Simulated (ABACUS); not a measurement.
**W: band-structure run**

The run: band-structure run of W (Im-3m, 1 atom in the cell). Method and program: Kohn-Sham DFT of a periodic cell, PBE, PseudoDojo NC SR 0.5 PBE stringent, no spin polarisation (ABACUS 3.10.1).

The structure derives from an entry of the Crystallography Open Database. It belongs to a series of runs on one base structure; here: bands on the converged density.

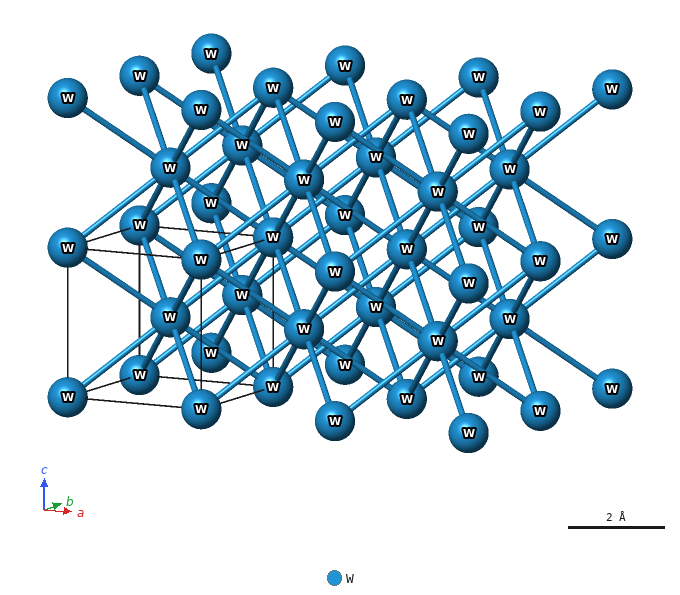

*The input geometry (ball-and-stick view of the cell 2 times as large as that of the calculation, set on its symmetry axes, repeated 3 × 2 × 2, seen at an oblique angle).*

Near neighbours in the crystal (not all of them lie inside the picture): W has 8 W at 2.74 Å.

Input
```
INPUT_PARAMETERS
suffix              W
calculation         nscf
basis_type          lcao
pseudo_dir          ./
orbital_dir         ./
symmetry            -1
dft_functional      pbe
ecutwfc             100.0
pseudo_rcut         10
nspin               1
nbands              10
ks_solver           genelpa
smearing_method     fd
smearing_sigma      0.00367493
scf_thr             1e-07
scf_nmax            100
mixing_type         broyden
mixing_beta         0.7
init_chg            file
out_band            1
```

File STRU
```
ATOMIC_SPECIES
W 183.8400 W.upf

NUMERICAL_ORBITAL
W_confined-atom_7au_2s1p1d.orb

LATTICE_CONSTANT
1.8897261246

LATTICE_VECTORS
-1.5823450000 1.5823450000 1.5823450000
1.5823450000 -1.5823450000 1.5823450000
1.5823450000 1.5823450000 -1.5823450000

ATOMIC_POSITIONS
Direct

W
0.0
1
0.0000000000 0.0000000000 0.0000000000 1 1 1
```

File KPT
```
K_POINTS
8
Line
0.00000000 0.00000000 0.00000000 10 // G
0.50000000 -0.50000000 0.50000000 10 // H
0.00000000 0.00000000 0.50000000 10 // N
0.00000000 0.00000000 0.00000000 10 // G
0.25000000 0.25000000 0.25000000 10 // P
0.50000000 -0.50000000 0.50000000 1 // H
0.25000000 0.25000000 0.25000000 10 // P
0.00000000 0.00000000 0.50000000 1 // N
```

Machine: 4 threads of AMD EPYC (Zen 5), 16 GiB of memory available, shared host.

Command:
```bash
OMP_NUM_THREADS=1 mpirun -np 4 abacus > log
```

The program's output
```
ABACUS v3.10.1

               Atomic-orbital Based Ab-initio Computation at UStc

 ------------------------------------------------------------------------------------

 READING GENERAL INFORMATION
                           global_out_dir = OUT.W/
                           global_in_card = INPUT
                               pseudo_dir = ./
                              orbital_dir = ./
                                    DSIZE = 4
                                    GSIZE = 1

 READING UNITCELL INFORMATION
                                    ntype = 1
                  lattice constant (Bohr) = 1.88973
              lattice constant (Angstrom) = 1

 READING ATOM TYPE 1
                               atom label = W
                      L=0, number of zeta = 2
                      L=1, number of zeta = 1
                      L=2, number of zeta = 1
             number of atom for this type = 1

                        TOTAL ATOM NUMBER = 1
DIRECT COORDINATES
    atom                   x                   y                   z     mag                  vx                  vy                  vz
taud_W1            0.0000000000        0.0000000000        0.0000000000  0.0000        0.0000000000        0.0000000000        0.0000000000

                          Volume (Bohr^3) = 106.945
                             Volume (A^3) = 15.8476

 Lattice vectors: (Cartesian coordinate: in unit of a_0)
             -1.58234            +1.58234            +1.58234
             +1.58234            -1.58234            +1.58234
             +1.58234            +1.58234            -1.58234
 Reciprocal vectors: (Cartesian coordinate: in unit of 2 pi/a_0)
                   +0           +0.315987           +0.315987
            +0.315987                  +0           +0.315987
            +0.315987           +0.315987                  +0
 The esolver type has been set to : ksdft_lcao

                PAO radial cut off (Bohr) = 10

 Read in pseudopotential file is W.upf
                     pseudopotential type = NC
          exchange-correlation functional = PBE
                 nonlocal core correction = 1
                        valence electrons = 14
                                     lmax = 3
                           number of zeta = 4
                     number of projectors = 8
                           L of projector = 0
                           L of projector = 0
                           L of projector = 1
                           L of projector = 1
                           L of projector = 2
                           L of projector = 2
                           L of projector = 3
                           L of projector = 3
     initial pseudo atomic orbital number = 10

 SETUP THE ELECTRONS NUMBER
             electron number of element W = 14
       total electron number of element W = 14
            AUTOSET number of electrons:  = 14
                           occupied bands = 7
                                   NLOCAL = 10
                                   NBANDS = 10
                                   NBANDS = 10
                                   NLOCAL = 10

%%%%%%%%%%%%%%%%%%%%%%%%%%%%%%%%%%%%%%%%%%%%%%%%%%%%%%%%%%%%%%%%%%%%%%%%%%%%%%%%%%%%%%%%%%%%%%%%%%%%%%%%%%
 Warning: the number of valence electrons in pseudopotential > 6 for W: [Xe] 4f14 5d4 6s2
 Pseudopotentials with additional electrons can yield (more) accurate outcomes, but may be less efficient.
 If you're confident that your chosen pseudopotential is appropriate, you can safely ignore this warning.
%%%%%%%%%%%%%%%%%%%%%%%%%%%%%%%%%%%%%%%%%%%%%%%%%%%%%%%%%%%%%%%%%%%%%%%%%%%%%%%%%%%%%%%%%%%%%%%%%%%%%%%%%%

 SETUP THE PLANE WAVE BASIS
 energy cutoff for charge/potential (unit:Ry) = 400
            fft grid for charge/potential = [ 36, 36, 36 ]
                        fft grid division = [ 3, 3, 3 ]
        big fft grid for charge/potential = [ 12, 12, 12 ]
                                     nbxx = 432
                                     nrxx = 11664

 SETUP PLANE WAVES FOR CHARGE/POTENTIAL
                    number of plane waves = 14579
                         number of sticks = 809

 PARALLEL PW FOR CHARGE/POTENTIAL
     PROC   COLUMNS(POT)             PW
        1            203           3646
        2            202           3645
        3            202           3644
        4            202           3644
 --------------- sum -------------------
        4            809          14579
                            number of |g| = 168
                                  max |g| = 36.1448
                                  min |g| = 0

----------- Double Check Mixing Parameters Begin ------------
mixing_type: broyden
mixing_beta: 0.7
mixing_gg0: 1
mixing_gg0_min: 0.1
mixing_ndim: 8
----------- Double Check Mixing Parameters End ------------

 SETUP K-POINTS
                                    nspin = 1
                                   nkstot = 62
K-POINTS DIRECT COORDINATES
 KPOINTS    DIRECT_X    DIRECT_Y    DIRECT_Z  WEIGHT
       1  0.00000000  0.00000000  0.00000000  1.0000
       2  0.05000000 -0.05000000  0.05000000  1.0000
       3  0.10000000 -0.10000000  0.10000000  1.0000
       4  0.15000000 -0.15000000  0.15000000  1.0000
       5  0.20000000 -0.20000000  0.20000000  1.0000
       6  0.25000000 -0.25000000  0.25000000  1.0000
       7  0.30000000 -0.30000000  0.30000000  1.0000
       8  0.35000000 -0.35000000  0.35000000  1.0000
       9  0.40000000 -0.40000000  0.40000000  1.0000
      10  0.45000000 -0.45000000  0.45000000  1.0000
      11  0.50000000 -0.50000000  0.50000000  1.0000
      12  0.45000000 -0.45000000  0.50000000  1.0000
      13  0.40000000 -0.40000000  0.50000000  1.0000
      14  0.35000000 -0.35000000  0.50000000  1.0000
      15  0.30000000 -0.30000000  0.50000000  1.0000
      16  0.25000000 -0.25000000  0.50000000  1.0000
      17  0.20000000 -0.20000000  0.50000000  1.0000
      18  0.15000000 -0.15000000  0.50000000  1.0000
      19  0.10000000 -0.10000000  0.50000000  1.0000
      20  0.05000000 -0.05000000  0.50000000  1.0000
      21  0.00000000  0.00000000  0.50000000  1.0000
      22  0.00000000  0.00000000  0.45000000  1.0000
      23  0.00000000  0.00000000  0.40000000  1.0000
      24  0.00000000  0.00000000  0.35000000  1.0000
      25  0.00000000  0.00000000  0.30000000  1.0000
      26  0.00000000  0.00000000  0.25000000  1.0000
      27  0.00000000  0.00000000  0.20000000  1.0000
      28  0.00000000  0.00000000  0.15000000  1.0000
      29  0.00000000  0.00000000  0.10000000  1.0000
      30  0.00000000  0.00000000  0.05000000  1.0000
[... 32 further k points ...]

           k-point number in this process = 62
       minimum distributed K point number = 62

[... K-POINTS CARTESIAN COORDINATES: 62 rows ...]

[... K-POINTS DIRECT COORDINATES: 62 rows ...]

 SETUP PLANE WAVES FOR WAVE FUNCTIONS
     energy cutoff for wavefunc (unit:Ry) = 100
              fft grid for wave functions = [ 36, 36, 36 ]
                    number of plane waves = 2491
                         number of sticks = 249

 PARALLEL PW FOR WAVE FUNCTIONS
     PROC   COLUMNS(POT)             PW
        1             63            624
        2             62            622
        3             62            622
        4             62            623
 --------------- sum -------------------
        4            249           2491

 SET NONLOCAL PSEUDOPOTENTIAL PROJECTORS
 max number of nonlocal projetors among all species is 8

 -------------------------------------------
 NONSELF-CONSISTENT
 -------------------------------------------

 SETUP SEARCHING RADIUS FOR PROGRAM TO SEARCH ADJACENT ATOMS
                  longest orb rcut (Bohr) = 7
   longest nonlocal projector rcut (Bohr) = 2.06
                     search radius (Bohr) = 18.1
              searching radius is (Bohr)) = 18.1
         searching radius unit is (Bohr)) = 1.89
                         PeriodicBoundary = 1
                        Radius(unit:lat0) = 9.59
                                   glayer = [ 6, 6, 6 ]
                             glayer_minus = [ 5, 5, 5 ]

Find the coordinate range of the input atom(unit:lat0).
                                  min_tau = [ -23.7, -23.7, -23.7 ]
                                  max_tau = [ 23.7, 23.7, 23.7 ]
                                BoxNumber = [ 11, 11, 11 ]

 SETUP EXTENDED REAL SPACE GRID FOR GRID INTEGRATION
                          real space grid = [ 36, 36, 36 ]
                 big cell numbers in grid = [ 12, 12, 12 ]
             meshcell numbers in big cell = [ 3, 3, 3 ]
                        extended fft grid = [ 20, 20, 20 ]
                dimension of extened grid = [ 53, 53, 53 ]
                            UnitCellTotal = 125
              Atom number in sub-FFT-grid = 1
    Local orbitals number in sub-FFT-grid = 10
                                ParaV.nnr = 3725
                                 init_chg = file
 try to read charge from file
 Read in the charge density: OUT.W//W-CHARGE-DENSITY.restart

 LCAO ALGORITHM --------------- ION=   1  ELEC=   1--------------------------------
[... levels at 62 k points of this process ...]

 Density error is 0.00000000000
----------------------------------------------------------
     Energy           Rydberg                 eV
----------------------------------------------------------
 E_KohnSham     -151.6156512426      -2062.8367628805
 E_KS(sigma->0) -151.6155418308      -2062.8352742561
 E_Harris       -151.6156512426      -2062.8367628805
 E_band         -4.8354525767        -65.7897074524
 E_one_elec     -16.1699003245       -220.0027805051
 E_Hartree      17.2384181021        234.5407106951
 E_xc           -33.4126523109       -454.6024567213
 E_Ewald        -119.2712978857      -1622.7692591004
 E_entropy(-TS) -0.0002188237        -0.0029772489
 E_descf        0.0000000000         0.0000000000
 E_exx          0.0000000000         0.0000000000
 E_Fermi        1.7964638203         24.4421442069
----------------------------------------------------------

 charge density convergence is achieved
 final etot is -2062.8367629 eV
 EFERMI = 24.442144207 eV

 STATE ENERGY(eV) AND OCCUPATIONS    NSPIN == 1
 1/62 kpoint (Cartesian) = 0.0000 0.0000 0.0000 (467 pws)
       1       -49.7853      0.0322581
       2       -13.5977      0.0322581
       3       -13.5977      0.0322581
       4       -13.5977      0.0322581
       5        12.9825      0.0322581
       6        22.1018      0.0322581
       7        22.1018      0.0322581
       8        22.1018      0.0322581
       9        25.7507    1.38895e-13
      10        25.7507    1.38895e-13

 2/62 kpoint (Cartesian) = 0.0000 0.031599 0.0000 (457 pws)
       1       -49.7782      0.0322581
       2       -13.6500      0.0322581
       3       -13.6207      0.0322581
       4       -13.6207      0.0322581
       5        13.2283      0.0322581
       6        22.0819      0.0322581
       7        22.0819      0.0322581
       8        22.2285      0.0322581
       9        25.4124    1.20605e-10
      10        25.8874    9.02209e-15

 3/62 kpoint (Cartesian) = 0.0000 0.063197 0.0000 (458 pws)
       1       -49.7579      0.0322581
       2       -13.7922      0.0322581
       3       -13.6875      0.0322581
       4       -13.6875      0.0322581
       5        13.9340      0.0322581
       6        22.0623      0.0322581
       7        22.0623      0.0322581
       8        22.6050      0.0322581
       9        24.4867     0.00938318
      10        26.2525    6.08302e-18

 4/62 kpoint (Cartesian) = 0.0000 0.094796 0.0000 (457 pws)
       1       -49.7269      0.0322581
       2       -13.9870      0.0322581
       3       -13.7921      0.0322581
       4       -13.7921      0.0322581
       5        15.0082      0.0322581
       6        22.1402      0.0322581
       7        22.1402      0.0322581
       8        23.1909      0.0322581
       9        23.2183      0.0322581
      10        26.7001    7.87046e-22

 5/62 kpoint (Cartesian) = 0.0000 0.12639 0.0000 (455 pws)
       1       -49.6892      0.0322581
       2       -14.1894      0.0322581
       3       -13.9249      0.0322581
       4       -13.9249      0.0322581
       5        16.3015      0.0322581
       6        21.7662      0.0322581
       7        22.4250      0.0322581
       8        22.4250      0.0322581
       9        24.0417      0.0322473
      10        26.9996    1.97249e-24

 6/62 kpoint (Cartesian) = 0.0000 0.15799 0.0000 (455 pws)
       1       -49.6490      0.0322581
       2       -14.3614      0.0322581
       3       -14.0727      0.0322581
       4       -14.0727      0.0322581
       5        17.5725      0.0322581
       6        20.4011      0.0322581
       7        23.0099      0.0322581
       8        23.0099      0.0322581
       9        25.0272    2.67078e-07
      10        27.0318    1.03650e-24

[... levels at 56 further k points ...]

 --------------------------------------------
 !FINAL_ETOT_IS -2062.836762880519 eV
 --------------------------------------------

 Output bands in file: OUT.W/BANDS_1.dat
```

Standard output
```
ABACUS v3.10.1

               Atomic-orbital Based Ab-initio Computation at UStc

%%%%%%%%%%%%%%%%%%%%%%%%%%%%%%%%%%%%%%%%%%%%%%%%%%%%%%%%%%%%%%%%%%%%%%%%%%%%%%%%%%%%%%%%%%%%%%%%%%%%%%%%%
 Warning: the number of valence electrons in pseudopotential > 6 for W: [Xe] 4f14 5d4 6s2
 Pseudopotentials with additional electrons can yield (more) accurate outcomes, but may be less efficient.
 If you're confident that your chosen pseudopotential is appropriate, you can safely ignore this warning.
%%%%%%%%%%%%%%%%%%%%%%%%%%%%%%%%%%%%%%%%%%%%%%%%%%%%%%%%%%%%%%%%%%%%%%%%%%%%%%%%%%%%%%%%%%%%%%%%%%%%%%%%%

 UNIFORM GRID DIM        : 36 * 36 * 36
 UNIFORM GRID DIM(BIG)   : 12 * 12 * 12
 ---------------------------------------------------------
 ---------------------------------------------------------
 SPIN    KPOINTS         PROCESSORS  THREADS     NBASE
 1       62              4           4           10
 ---------------------------------------------------------
 Use Systematically Improvable Atomic bases
 ---------------------------------------------------------
 ELEMENT ORBITALS        NBASE       NATOM       XC
 W       2s1p1d-7au      10          1
 ---------------------------------------------------------
 Initial plane wave basis and FFT box
 ---------------------------------------------------------
 -------------------------------------------
 NONSELF-CONSISTENT :
 -------------------------------------------
 START CHARGE      : file
 ITER       ETOT/eV          EDIFF/eV         DRHO     TIME/s
 GE1     -2.06283676e+03   0.00000000e+00   0.0000e+00   0.06
```

Key numbers

```json
{"quantity": "outcome", "value": "converged"}
{"quantity": "space group (tolerance 0.01 Å)", "value": "Im-3m (229)"}
{"quantity": "electrons treated", "value": "14"}
{"quantity": "Fermi energy of the self-consistent step", "value": "23.879 eV"}
{"quantity": "peak memory", "value": "0.36 GiB"}
```

Remarks

Settings noted for this run: bands on the converged density. The settings depart from the standard set-up of this series, which can bear on the numbers. Points of doubt noted for this run: home made orbitals. Spin–orbit coupling is left out, which matters for W.
